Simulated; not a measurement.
Single-point calculation of C20H (part 1 of 2)

C20H (slab, 42 atoms in the cell), computed with DFT LDA, scalar-relativistic, plane waves, PAW, PAW set soft_1, no spin polarisation.

The structure derives from an entry of the Crystallography Open Database. Figures and captions count atoms from 1; the log counts them from 0 in places.

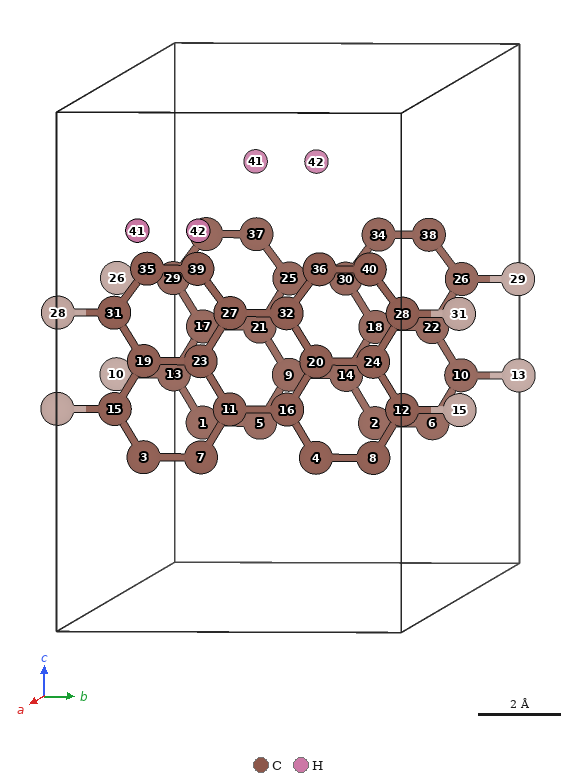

*The structure as given in the input (ball-and-stick view of the cell of the calculation, with the vacuum cut short, seen slightly off an axis; neighbours outside the cell are drawn fainter; atoms are numbered from 1 in the order of the input). An atom can appear more than once, as a periodic image.*

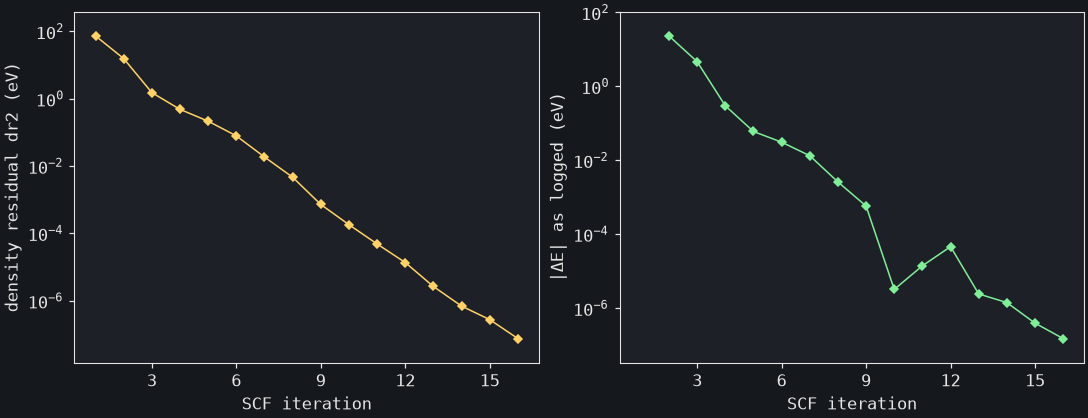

*Convergence of the self-consistent field: density residual dr2 and size of the energy change against the SCF iteration.*

The residual falls at every step.

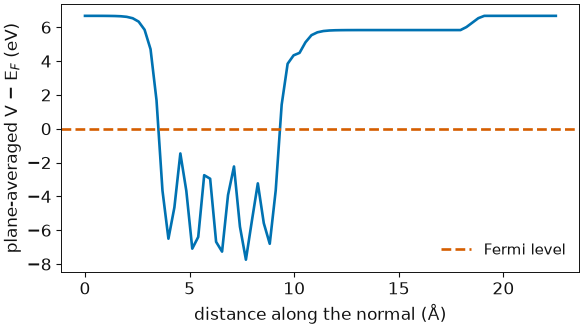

*Plane average of the electrostatic potential energy of an electron across the cell, from the Fermi level.*

The vacuum level lies 5.83 eV above the Fermi level on the upper side and 6.68 eV on the lower.

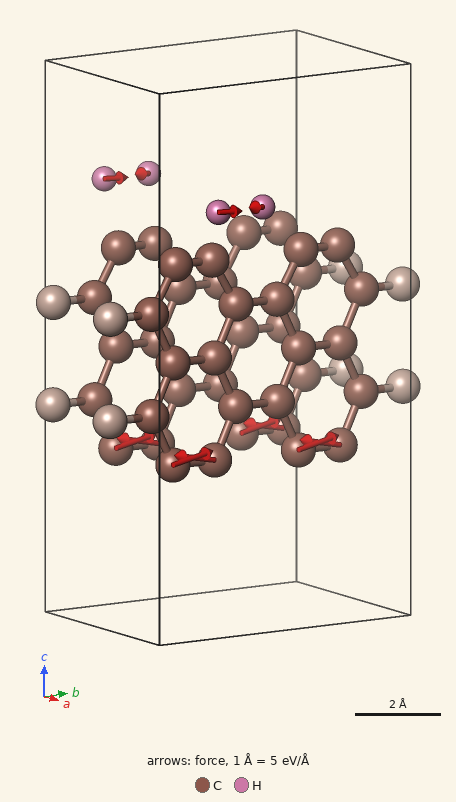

*Forces on the atoms as red arrows (ball-and-stick view of the cell of the calculation, with the vacuum cut short, seen slightly off an axis; neighbours outside the cell are drawn fainter); the smallest are left out.*

The largest act on C1, C4 (6.99 eV/Å); C8 (6.98 eV/Å); C3, C5, C6, C7 (6.97 eV/Å); C2 (6.96 eV/Å), among others. Atoms are counted from 1 in the order of the input and aren't labelled in the picture. The geometry is not a stationary point of this energy.

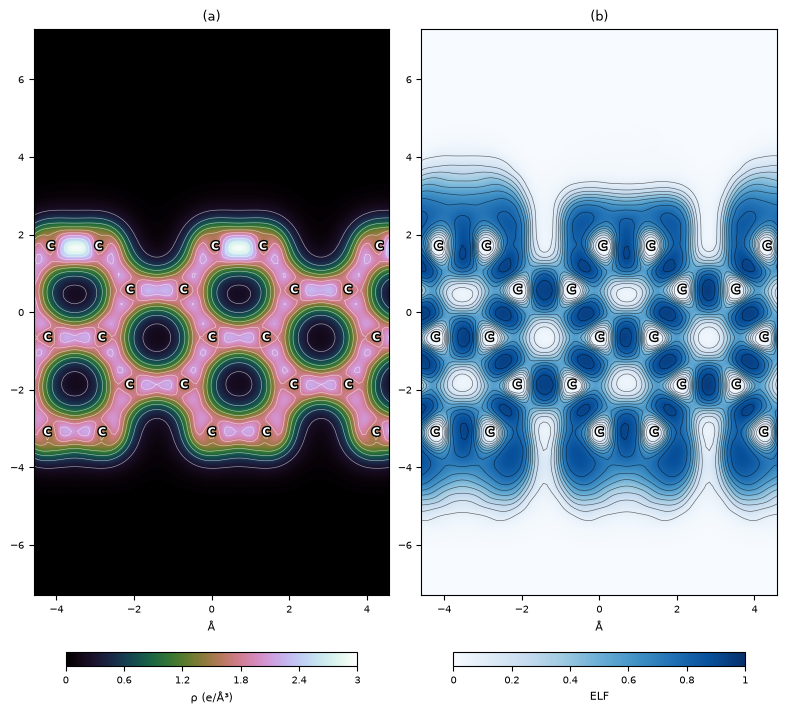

*(a) valence pseudo-density; (b) ELF on the (100) plane of the calculation cell, a cut from vacuum to vacuum.*

The section cuts through C sites. C–C (1.23 Å): the density is about 2.9 e/Å³ at the midpoint, a local maximum along the line; the ELF peaks at about 0.90 between the atoms (inside overlapping PAW spheres, so only a guide); a double or triple bond. C–C (1.41 Å): ρ is about 2.1 e/Å³ halfway, a local maximum along the line; the ELF peaks at about 0.90 between the atoms (a shared electron pair). C–C (1.43 Å): ρ is about 2 e/Å³ halfway; the ELF peaks at about 0.95 between the atoms (localised, shared-pair bonding). The density dies away to nearly zero in the vacuum. The plotted fields are those of the smooth pseudo-waves, so they aren't physical inside the PAW spheres.

These pictures come from the run below.

## The input
```yaml
crystal:
  lattice:
    - [7.2015518731, 0.0, 0.0]
    - [-3.3194130427, 7.7907812636, 0.0]
    - [0.0, 0.0, 22.791683225]
  atoms:
    - { symbol: C, position: [0.250112901, 0.1667043003, 0.1755026147] }
    - { symbol: C, position: [0.250112901, 0.6667043003, 0.1755026147] }
    - { symbol: C, position: [0.7501129009, 0.1667043003, 0.1755026147] }
    - { symbol: C, position: [0.7501129009, 0.6667043003, 0.1755026147] }
    - { symbol: C, position: [0.249887099, 0.3332956997, 0.1755026147] }
    - { symbol: C, position: [0.249887099, 0.8332956997, 0.1755026147] }
    - { symbol: C, position: [0.749887099, 0.3332956997, 0.1755026147] }
    - { symbol: C, position: [0.749887099, 0.8332956997, 0.1755026147] }
    - { symbol: C, position: [0.250112901, 0.4167043003, 0.2291325538] }
    - { symbol: C, position: [0.250112901, 0.9167043003, 0.2291325538] }
    - { symbol: C, position: [0.7501129009, 0.4167043003, 0.2291325538] }
    - { symbol: C, position: [0.7501129009, 0.9167043003, 0.2291325538] }
    - { symbol: C, position: [0.249887099, 0.0832956997, 0.2291325538] }
    - { symbol: C, position: [0.2498870991, 0.5832956997, 0.2291325538] }
    - { symbol: C, position: [0.749887099, 0.0832956997, 0.2291325538] }
    - { symbol: C, position: [0.749887099, 0.5832956997, 0.2291325538] }
    - { symbol: C, position: [0.2500458055, 0.1676520614, 0.2827258575] }
    - { symbol: C, position: [0.2500458055, 0.6676520614, 0.2827258575] }
    - { symbol: C, position: [0.7500458055, 0.1676520614, 0.2827258575] }
    - { symbol: C, position: [0.7500458055, 0.6676520614, 0.2827258575] }
    - { symbol: C, position: [0.2499541945, 0.3323479386, 0.2827258575] }
    - { symbol: C, position: [0.2499541945, 0.8323479386, 0.2827258575] }
    - { symbol: C, position: [0.7499541945, 0.3323479386, 0.2827258575] }
    - { symbol: C, position: [0.7499541945, 0.8323479386, 0.2827258575] }
    - { symbol: C, position: [0.2500622594, 0.4183368654, 0.3365410697] }
    - { symbol: C, position: [0.2500622594, 0.9183368654, 0.3365410697] }
    - { symbol: C, position: [0.7500622594, 0.4183368654, 0.3365410697] }
    - { symbol: C, position: [0.7500622594, 0.9183368654, 0.3365410697] }
    - { symbol: C, position: [0.2499377406, 0.0816631346, 0.3365410697] }
    - { symbol: C, position: [0.2499377406, 0.5816631346, 0.3365410697] }
    - { symbol: C, position: [0.7499377406, 0.0816631346, 0.3365410697] }
    - { symbol: C, position: [0.7499377406, 0.5816631346, 0.3365410697] }
    - { symbol: C, position: [0.2501903787, 0.1771682769, 0.3857408485] }
    - { symbol: C, position: [0.2501903787, 0.6771682769, 0.3857408485] }
    - { symbol: C, position: [0.7501903787, 0.1771682769, 0.3857408485] }
    - { symbol: C, position: [0.7501903787, 0.6771682769, 0.3857408485] }
    - { symbol: C, position: [0.2498096213, 0.3228317231, 0.3857408485] }
    - { symbol: C, position: [0.2498096213, 0.8228317231, 0.3857408485] }
    - { symbol: C, position: [0.7498096213, 0.3228317231, 0.3857408485] }
    - { symbol: C, position: [0.7498096213, 0.8228317231, 0.3857408485] }
    - { symbol: H, position: [0.9998096213, 0.2345629937, 0.4476055201] }
    - { symbol: H, position: [0.9998096213, 0.4111004525, 0.4476055201] }
basis:
  ecutwfc: 420
kpoints:
  mp_grid: { grid: [4, 4, 1] }
hamiltonian:
  xc: lda
  pseudopotentials: { kind: paw, paw: { folder: soft_1 } }
scf:
  occupations: { method: gaussian, width: 0.05 }
output:
  forces: true
  eigenvalues: true
  write_density: true
  write_potential: true
  elf: true
  volumetric_format: npy
efield:
  axis: 3
  dipole_correction: true
  ramp_width: 0.04
```

Launch command:
```bash
dft run input.yaml --threads 4 --pin off --max-ram 12288MiB --backend cpu --events-out ev --progress --plain --runs-dir out
```

## Output
```
Warning: [file] the record states the generating functional pbe (its physics header spells it `PBE`), which answers neither for hamiltonian.xc's functional nor for the lda family's — results may be inconsistent (PPs are generated against a specific XC)
Warning: [file] the record states the generating functional pbe (its physics header spells it `PBE`), which answers neither for hamiltonian.xc's functional nor for the lda family's — results may be inconsistent (PPs are generated against a specific XC)
Engine: dft, aarch64-unknown-linux-gnu
Pseudopotentials: kind: paw
Pseudopotential: C, paw, valence charge 4, recommended cutoff 420 eV (normal), [file]
Pseudopotential: H, paw, valence charge 1, recommended cutoff 420 eV (normal), [file]
Functional definition: SPW92
  exchange = slater_x
  correlation = pw_c
Crystal: 42 atoms, lattice volume = 1278.744 Å³
Basis set: ecut = 420 eV, 24933 PW (Γ)
Bands: 123, of which v1, the nominal top of the filled ones, is band 81 counted from 1 (80 counted from 0)
Symmetry: 1 space group operations
Space group: P1 (ITA 1), of the structure as read, at distance tolerance 1.1e-4 Å
k-points: 10 of 16 (time reversal used)
Non-local potential: C, projectors of the file, l = 0: 2, l = 1: 2, l = 2: 1
Non-local potential: H, projectors of the file, l = 0: 2, l = 1: 1
PAW form: soft (Blöchl's): semilocal exchange-correlation on the pseudo side does not see the compensation charge
PAW frozen core: C, regenerated for the run's functional, and the local potential with it (the file was generated under x = pbe(κ = 0.804, μ = 0.2195149727645171), c = pbe(β = 0.06672455060314922))
PAW one-centre angular grid: C, 110 points (default); XC on 64 Gauss nodes
PAW one-centre angular grid: H, 110 points (default); XC on 64 Gauss nodes
Initial wavefunctions: pseudopotential atomic-orbital guess
Functional: x = slater, c = lda
```

The LDA single point behind this (42 atoms in its input) took 2.2 min (wall time) on 4 threads of Arm Neoverse N1, with a peak memory of 3.3 GiB. The host was shared, so the time is rough. The program was a development build.
